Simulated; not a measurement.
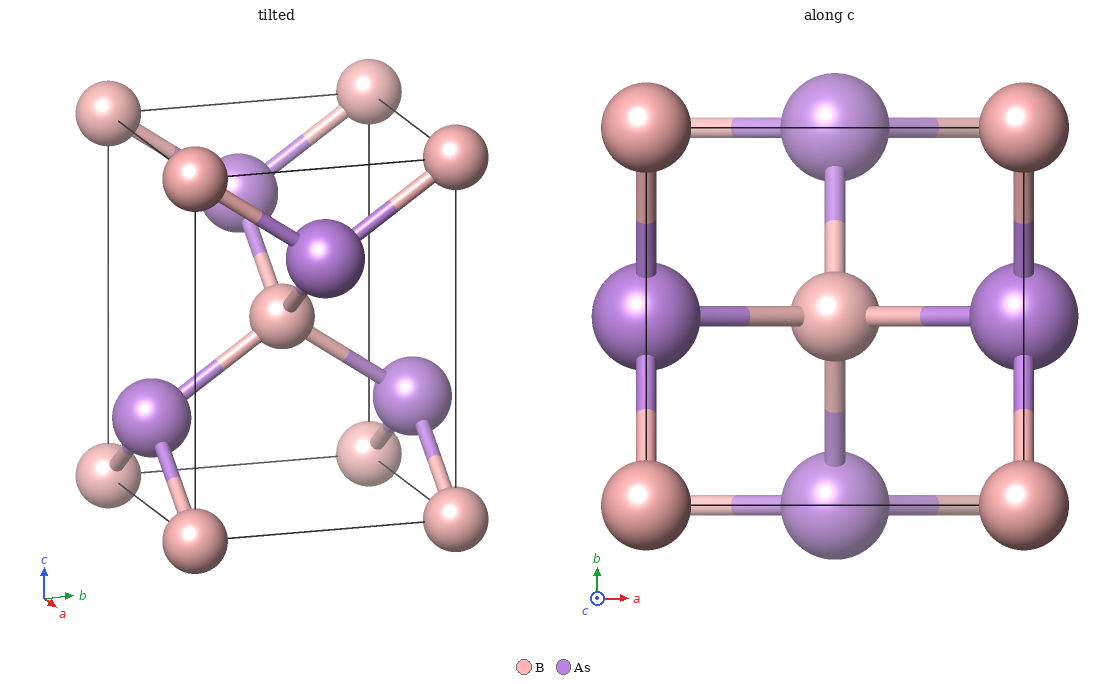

An orthographic ball-and-stick view of the structure, slightly off an axis and along the c axis. Atoms at the boundary of the conventional unit cell (the box) are drawn once for each face, edge or corner they touch. Cell: a = 3.672 Å, b = 3.672 Å, c = 5.001 Å, α = 90.00°, β = 90.00°, γ = 90.00°.

Notes on the structure:

Composition: BAs. The structure has I-4m2 (No. 119) symmetry and a body-centred tetragonal lattice. Atoms per cell: 4 (2 B, 2 As). B sits among four As in a tetrahedral arrangement at about 2.2 Å. Each As atom has four B in a tetrahedral arrangement at about 2.2 Å around it. The bonds build a three-dimensional framework.

It goes back to a structure as deposited in the Crystallography Open Database. The cell was then strained or its atoms displaced on purpose. It went into a calculation with the program.

At this level of theory the cell isn't at rest (stretched, at -17 GPa), so its distances can differ from those at equilibrium, the more so the softer the solid.

Timing: the PBE single point behind this (2 atoms in its input) needed 1.4 s of wall time on 2 threads of Intel Xeon 6975P-C (Granite Rapids), with a peak memory of 0.38 GiB. The host was shared, and the program was a development build.
